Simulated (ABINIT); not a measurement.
# Sr3SnO (Pm-3m) in ABINIT: further runs

Aim: see how the results for Sr3SnO move with the level of theory and the settings. Levels: PBEsol, LDA. Tasks: single point, relaxation of cell and atoms.

Everything below comes from runs of ABINIT 10.8.3 (patched build). Logs are shortened: lines on timing, memory, paths and dates and some standing lists are left out, and cuts for length are marked. The log counts tension as positive stress, the text compression.

### 1 Starting point

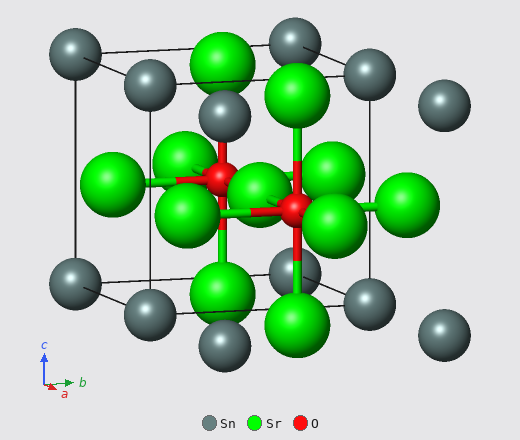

The structure, seen slightly off an axis (tin teal, strontium green, oxygen red).

### 2 Single point, PBEsol

Contents of run.abi:

```
pp_dirpath "./"
pseudos "Sn.upf, Sr.upf, O.upf"

acell 9.6753977581 9.6753977581 9.6753977581
rprim
     1.0000000000     0.0000000000     0.0000000000
     0.0000000000     1.0000000000     0.0000000000
     0.0000000000     0.0000000000     1.0000000000
ntypat 3
znucl 50 38 8
natom 5
typat 1 2 2 2 3
xred
     0.0000000000     0.0000000000     0.0000000000
     0.5000000000     0.5000000000     0.0000000000
     0.5000000000     0.0000000000     0.5000000000
     0.0000000000     0.5000000000     0.5000000000
     0.5000000000     0.5000000000     0.5000000000

ecut 36.0

kptopt 1
ngkpt 4 4 4
nshiftk 1
shiftk 0.0 0.0 0.0

ixc -116133

nband 30
occopt 3
tsmear 0.05 eV

nstep 100
tolvrs 1.0e-10

iomode 3
prtwf 0
prtden 0
prteig 0
prtebands 0
enunit 1
prtvol 2
```

Potentials or basis: PseudoDojo NC SR PBEsol v0.4.1 standard.

Launch:

```console
> abinit run.abi > log 2>&1
```

run.abo:

```text
.Version 10.8.3 of ABINIT
 Symmetries : space group Pm -3 m (#221); Bravais cP (primitive cubic)
================================================================================
 Values of the parameters that define the memory need of the present run
     intxc =       0    ionmov =       0      iscf =       7    lmnmax =       6
     lnmax =       6     mgfft =      54  mpssoang =       3    mqgrid =    3001
     natom =       5  nloc_mem =       1    nspden =       1   nspinor =       1
    nsppol =       1      nsym =      48    n1xccc =    2501    ntypat =       3
    occopt =       3   xclevel =       2
       mpw =        9412          nfft =      157464          nkpt =          10
================================================================================
================================================================================

--------------------------------------------------------------------------------
------------- Echo of variables that govern the present computation ------------
--------------------------------------------------------------------------------
 -outvars: echo values of preprocessed input variables --------
            acell      9.6753977581E+00  9.6753977581E+00  9.6753977581E+00 Bohr
              amu      1.18710000E+02  8.76200000E+01  1.59994000E+01
             ecut      3.60000000E+01 Hartree
           enunit           1
              ixc     -116133
         kptrlatt        4    0    0      0    4    0      0    0    4
          kptrlen      3.87015910E+01
            natom           5
            nband          30
            ngfft          54      54      54
             nkpt          10
            nstep         100
             nsym          48
           ntypat           3
           occopt           3
           prtden           0
        prtebands           0
           prteig           0
           prtvol           2
            prtwf           0
          spgroup         221
           tolvrs      1.00000000E-10
           tsmear      1.83746611E-03 Hartree
            typat      1  2  2  2  3
           xangst      0.0000000000E+00  0.0000000000E+00  0.0000000000E+00
                       2.5599999983E+00  2.5599999983E+00  0.0000000000E+00
                       2.5599999983E+00  0.0000000000E+00  2.5599999983E+00
                       0.0000000000E+00  2.5599999983E+00  2.5599999983E+00
                       2.5599999983E+00  2.5599999983E+00  2.5599999983E+00
            xcart      0.0000000000E+00  0.0000000000E+00  0.0000000000E+00
                       4.8376988791E+00  4.8376988791E+00  0.0000000000E+00
                       4.8376988791E+00  0.0000000000E+00  4.8376988791E+00
                       0.0000000000E+00  4.8376988791E+00  4.8376988791E+00
                       4.8376988791E+00  4.8376988791E+00  4.8376988791E+00
             xred      0.0000000000E+00  0.0000000000E+00  0.0000000000E+00
                       5.0000000000E-01  5.0000000000E-01  0.0000000000E+00
                       5.0000000000E-01  0.0000000000E+00  5.0000000000E-01
                       0.0000000000E+00  5.0000000000E-01  5.0000000000E-01
                       5.0000000000E-01  5.0000000000E-01  5.0000000000E-01
            znucl       50.00000   38.00000    8.00000

================================================================================

 chkinp: Checking input parameters for consistency.

================================================================================
== DATASET  1 ==================================================================

--- !DatasetInfo
iteration_state: {dtset: 1, }
dimensions: {natom: 5, nkpt: 10, mband: 30, nsppol: 1, nspinor: 1, nspden: 1, mpw: 9412, }
cutoff_energies: {ecut:  36.0, pawecutdg:  -1.0, }
electrons: {nelect:   5.00000000E+01, charge:   0.00000000E+00, occopt:   3.00000000E+00, tsmear:   1.83746611E-03, }
meta: {optdriver: 0, ionmov: 0, optcell: 0, iscf: 7, paral_kgb: 0, }
...

 Real(R)+Recip(G) space primitive vectors, cartesian coordinates (Bohr,Bohr^-1):
 R(1)=  9.6753978  0.0000000  0.0000000  G(1)=  0.1033549  0.0000000  0.0000000
[... 155 lines left out ...]
       0.500000000000      0.000000000000      0.500000000000
       0.000000000000      0.500000000000      0.500000000000
       0.500000000000      0.500000000000      0.500000000000
 rms dE/dt=  0.0000E+00; max dE/dt=  0.0000E+00; dE/dt below (all hartree)
    1       0.000000000000      0.000000000000      0.000000000000
    2       0.000000000000      0.000000000000      0.000000000000
    3       0.000000000000      0.000000000000      0.000000000000
    4       0.000000000000      0.000000000000      0.000000000000
    5       0.000000000000      0.000000000000      0.000000000000

 cartesian coordinates (angstrom) at end:
    1      0.00000000000000     0.00000000000000     0.00000000000000
    2      2.55999999826751     2.55999999826751     0.00000000000000
    3      2.55999999826751     0.00000000000000     2.55999999826751
    4      0.00000000000000     2.55999999826751     2.55999999826751
    5      2.55999999826751     2.55999999826751     2.55999999826751

 cartesian forces (hartree/bohr) at end:
    1     -0.00000000000000    -0.00000000000000    -0.00000000000000
    2     -0.00000000000000    -0.00000000000000    -0.00000000000000
    3     -0.00000000000000    -0.00000000000000    -0.00000000000000
    4     -0.00000000000000    -0.00000000000000    -0.00000000000000
    5     -0.00000000000000    -0.00000000000000    -0.00000000000000
 frms,max,avg= 0.0000000E+00 0.0000000E+00   0.000E+00  0.000E+00  0.000E+00 h/b

 cartesian forces (eV/Angstrom) at end:
    1     -0.00000000000000    -0.00000000000000    -0.00000000000000
    2     -0.00000000000000    -0.00000000000000    -0.00000000000000
    3     -0.00000000000000    -0.00000000000000    -0.00000000000000
    4     -0.00000000000000    -0.00000000000000    -0.00000000000000
    5     -0.00000000000000    -0.00000000000000    -0.00000000000000
 frms,max,avg= 0.0000000E+00 0.0000000E+00   0.000E+00  0.000E+00  0.000E+00 e/A
 length scales=  9.675397758100  9.675397758100  9.675397758100 bohr
              =  5.119999996535  5.119999996535  5.119999996535 angstroms
 Fermi (or HOMO) energy (eV) =   7.21847   Average Vxc (eV)=  -9.73073
 Eigenvalues (   eV  ) for nkpt=  10  k points:
 kpt#   1, nband= 30, wtk=  0.01563, kpt=  0.0000  0.0000  0.0000 (reduced coord)
 -28.63641  -28.50679  -28.50679  -13.29819  -13.29819  -13.29819  -13.29113  -13.29113
 -11.14650  -11.03789  -11.03789  -11.03789  -10.58098  -10.58098  -10.58098  -10.37232
 -10.37232  -10.37232   -0.08899    3.62080    3.62080    3.62080    6.97565    6.97565
   7.25444    7.25444    7.25444    7.71396    7.71396    7.71396
 kpt#   2, nband= 30, wtk=  0.09375, kpt=  0.2500  0.0000  0.0000 (reduced coord)
 -28.61976  -28.52283  -28.50660  -13.30048  -13.30048  -13.29816  -13.29267  -13.29011
 -11.71354  -10.98362  -10.98362  -10.76242  -10.60253  -10.60253  -10.58753  -10.40602
 -10.40602   -9.97457    0.16834    3.05770    3.55517    3.55517    5.20862    6.61082
   6.61082    7.47891    7.92073    8.06771    8.83694    8.83694
 kpt#   3, nband= 30, wtk=  0.04688, kpt=  0.5000  0.0000  0.0000 (reduced coord)
 -28.59327  -28.54872  -28.50640  -13.30275  -13.30275  -13.29813  -13.29420  -13.28909
 -11.96714  -10.90987  -10.90987  -10.74644  -10.64887  -10.64887  -10.59406  -10.43441
 -10.43441   -9.62449    0.48556    2.56214    3.49429    3.49429    4.23387    6.31608
   6.31608    8.21875    8.27209    9.37739    9.56632    9.92488
 kpt#   4, nband= 30, wtk=  0.18750, kpt=  0.2500  0.2500  0.0000 (reduced coord)
 -28.60490  -28.52758  -28.51575  -13.30092  -13.30046  -13.30024  -13.29216  -13.29026
[... 18 lines left out ...]
 kpt#   8, nband= 30, wtk=  0.18750, kpt=  0.5000  0.2500  0.2500 (reduced coord)
 -28.57061  -28.54823  -28.52716  -13.30105  -13.30045  -13.30043  -13.29136  -13.28917
 -12.47891  -10.88130  -10.84104  -10.81389  -10.64437  -10.46974  -10.43721  -10.42774
 -10.39896   -9.28877    0.61392    2.34860    2.75878    2.83076    5.06214    5.54570
   6.15468    8.77258    8.86352    9.04509    9.16605    9.57266
 kpt#   9, nband= 30, wtk=  0.09375, kpt=  0.5000  0.5000  0.2500 (reduced coord)
 -28.54875  -28.54799  -28.54799  -13.30039  -13.30039  -13.29897  -13.29025  -13.28868
 -12.65877  -10.94460  -10.85714  -10.85714  -10.50264  -10.45357  -10.45357  -10.37129
 -10.35195   -9.10204    0.63151    2.25324    2.25324    2.73622    5.53983    5.53983
   6.06002    8.28995    8.74299    8.74299    9.74146    9.74148
 kpt#  10, nband= 30, wtk=  0.01563, kpt=  0.5000  0.5000  0.5000 (reduced coord)
 -28.54777  -28.54777  -28.54777  -13.29842  -13.29842  -13.29842  -13.28819  -13.28819
 -12.82948  -10.94200  -10.94200  -10.94200  -10.37178  -10.37178  -10.37178  -10.35127
 -10.35127   -8.94189    0.54687    2.18633    2.18633    2.18633    6.10089    6.10089
   6.10089    7.99986    7.99986    7.99986    9.98475    9.98475
 Total charge density [el/Bohr^3]
)     Maximum=    1.2448E+00  at reduced coord.    0.9259    0.9815    0.9815
)Next maximum=    1.2448E+00  at reduced coord.    0.0741    0.9815    0.9815
)     Minimum=    1.5987E-04  at reduced coord.    0.0000    0.0000    0.0000
)Next minimum=    4.2217E-03  at reduced coord.    0.5000    0.5000    0.0000
   Integrated=    5.0000E+01

--- !EnergyTerms
iteration_state     : {dtset: 1, }
comment             : Components of total free energy in Hartree
kinetic             :  8.53849824849217E+01
hartree             :  3.97573292688102E+01
xc                  : -5.09691136559106E+01
Ewald energy        : -1.30099774716913E+02
psp_core            :  4.19921743265104E+00
local_psp           : -1.36932218517797E+02
non_local_psp       : -9.26192059006404E+00
internal            : -1.97921498294302E+02
'-kT*entropy'       : -1.25939383629809E-04
total_energy        : -1.97921624233686E+02
total_energy_eV     : -5.38572176345474E+03
band_energy         : -1.70993892415903E+01
...

 Cartesian components of stress tensor (hartree/bohr^3)
  sigma(1 1)=  3.43863345E-05  sigma(3 2)=  0.00000000E+00
  sigma(2 2)=  3.43863345E-05  sigma(3 1)=  0.00000000E+00
  sigma(3 3)=  3.43863345E-05  sigma(2 1)=  0.00000000E+00

-Cartesian components of stress tensor (GPa)         [Pressure= -1.0117E+00 GPa]
- sigma(1 1)=  1.01168089E+00  sigma(3 2)=  0.00000000E+00
- sigma(2 2)=  1.01168089E+00  sigma(3 1)=  0.00000000E+00
- sigma(3 3)=  1.01168089E+00  sigma(2 1)=  0.00000000E+00

== END DATASET(S) ==============================================================
================================================================================

 -outvars: echo values of variables after computation  --------
            acell      9.6753977581E+00  9.6753977581E+00  9.6753977581E+00 Bohr
           etotal     -1.9792162423E+02
            fcart     -0.0000000000E+00 -0.0000000000E+00 -0.0000000000E+00
                      -0.0000000000E+00 -0.0000000000E+00 -0.0000000000E+00
                      -0.0000000000E+00 -0.0000000000E+00 -0.0000000000E+00
                      -0.0000000000E+00 -0.0000000000E+00 -0.0000000000E+00
                      -0.0000000000E+00 -0.0000000000E+00 -0.0000000000E+00
           strten      3.4386334460E-05  3.4386334460E-05  3.4386334460E-05
                       0.0000000000E+00  0.0000000000E+00  0.0000000000E+00
           xangst      0.0000000000E+00  0.0000000000E+00  0.0000000000E+00
                       2.5599999983E+00  2.5599999983E+00  0.0000000000E+00
                       2.5599999983E+00  0.0000000000E+00  2.5599999983E+00
                       0.0000000000E+00  2.5599999983E+00  2.5599999983E+00
                       2.5599999983E+00  2.5599999983E+00  2.5599999983E+00
             xred      0.0000000000E+00  0.0000000000E+00  0.0000000000E+00
                       5.0000000000E-01  5.0000000000E-01  0.0000000000E+00
                       5.0000000000E-01  0.0000000000E+00  5.0000000000E-01
                       0.0000000000E+00  5.0000000000E-01  5.0000000000E-01
                       5.0000000000E-01  5.0000000000E-01  5.0000000000E-01
 Calculation completed.
```

Wall time 2.1 min (1 thread of Arm Neoverse V1, shared host); peak memory 0.13 GiB.

What came out:

```
Free energy                                           : -5385.7218 eV
Pressure                                              : -1.0 GPa
Band gap on the k mesh                                : none (metal or under the smearing width)
Valence electrons inside the program's atomic spheres : Sn 10.52; Sr 6.72; O 6.07
```

Caveat: the cutoff is short for stress, so the pressure is rough.

### 3 Relaxation of cell and atoms, LDA

Contents of run.abi:

```
# Pseudopotentials
pp_dirpath "./"
pseudos "Sn.upf, Sr.upf, O.upf"

# Structure
acell 3*1.0 Angstrom
rprim
     5.1200000000     0.0000000000     0.0000000000
     0.0000000000     5.1200000000     0.0000000000
     0.0000000000     0.0000000000     5.1200000000
ntypat 3
znucl 50 38 8
natom 5
typat 1 2 2 2 3
chkprim 0
chksymtnons 0
tolsym 1.0e-6
xred
            0.0            0.0            0.0
            1/2            1/2            0.0
            1/2            0.0            1/2
            0.0            1/2            1/2
            1/2            1/2            1/2

# Plane-wave basis
ecut 1142.878222 eV
ecutsm 0.5

# k points
kptopt 1
ngkpt 4 4 4
nshiftk 1
shiftk 0.0 0.0 0.0

# Exchange and correlation
ixc 7

# Bands and occupations
nband 30
occopt 3
tsmear 0.00183747

# SCF cycle
nstep 80
tolvrs 1.0e-12

# Output
iomode 3
prteig 0
prtebands 0
prtwf 0
prtden 0

# Relaxation
ionmov 2
optcell 2
ntime 50
tolmxf 2.0e-5
dilatmx 1.08
```

Potentials or basis: PseudoDojo NC SR LDA v0.4.1 standard.

Launch:

```console
> abinit run.abi > log 2>&1
```

Run time: 14 min. Hardware: 1 thread of Arm Neoverse V1, shared host; peak memory 0.18 GiB.

Results (log left out):

| Property | Result |
| --- | --- |
| Free energy | -5391.0775 eV |
| Relaxed volume | 25.32 Å³/atom |
| Relaxed cell | a = 5.021 Å, b = 5.021 Å, c = 5.021 Å, α = 90.00°, β = 90.00°, γ = 90.00° |
| Space group after relaxing | Pm-3m (No. 221) |
| Energy gained by relaxing | 14.1 meV/atom |
| Ionic steps | 5 |
| Pressure after relaxing | 0.0 GPa |
| Band gap on the k mesh | none (metal or under the smearing width) |

Step by step:
| step | energy change (eV) | largest force (eV/Å) | pressure (GPa) | volume (Å³) |
| --- | --- | --- | --- | --- |
| 1 | 0.0000 | 0.0000 | -2.82 | 134.22 |
| 2 | -0.0190 | 0.0000 | -2.45 | 133.06 |
| 3 | -0.0703 | 0.0000 | 0.22 | 126.08 |
| 4 | -0.0707 | 0.0000 | -0.02 | 126.63 |
| 5 | -0.0707 | 0.0000 | 0.00 | 126.60 |

Final structure:
```
Sn Sr O
1.0
     5.02119    0.00000    0.00000
     0.00000    5.02119    0.00000
     0.00000    0.00000    5.02119
Sn Sr O
1 3 1
Direct
  0.00000 0.00000 0.00000
  0.50000 0.50000 0.00000
  0.50000 0.00000 0.50000
  0.00000 0.50000 0.50000
  0.50000 0.50000 0.50000
```

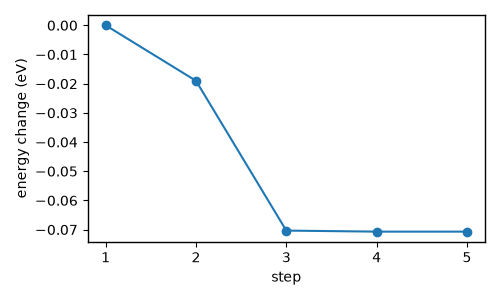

Energy along the run.

LDA usually gives volumes a few per cent too small. Zero-point motion and thermal expansion aren't in these numbers.

(Part 1 of 2 ends here.)
